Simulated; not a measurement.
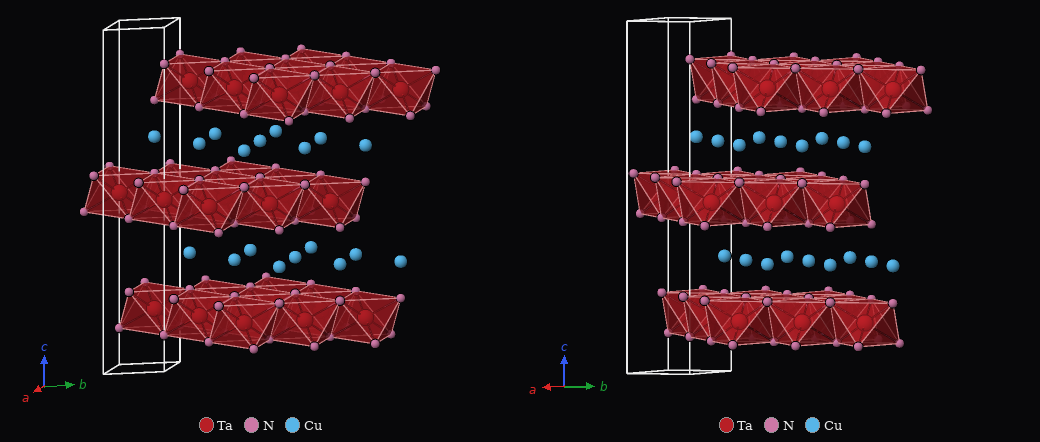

Polyhedra are drawn about Ta (bonds: N–Ta below 2.4 Å); other atoms are plain spheres. Two views of the same piece.

System TaCuN2 (space group R-3m, No. 166); source of the atomic positions: a calculation's input that goes back to an entry of the Crystallography Open Database (an earlier step may have relaxed or displaced it).

> What figure surrounds each Ta atom, and what does it share with the other drawn polyhedra?

Ta: TaN6 octahedron, sharing edges with six neighbours.

> What is the connectivity of the polyhedra: isolated, groups, chains, layers or framework?

They form layers of edge-sharing octahedra parallel to (001). Their corner atoms also have Cu as close neighbours (those links are not drawn).

Run time: the HSE06 single point behind this (4 atoms in its input) took 21 s of wall time on 4 threads of Arm Neoverse N1. The host was shared with other jobs. The program was a development build.
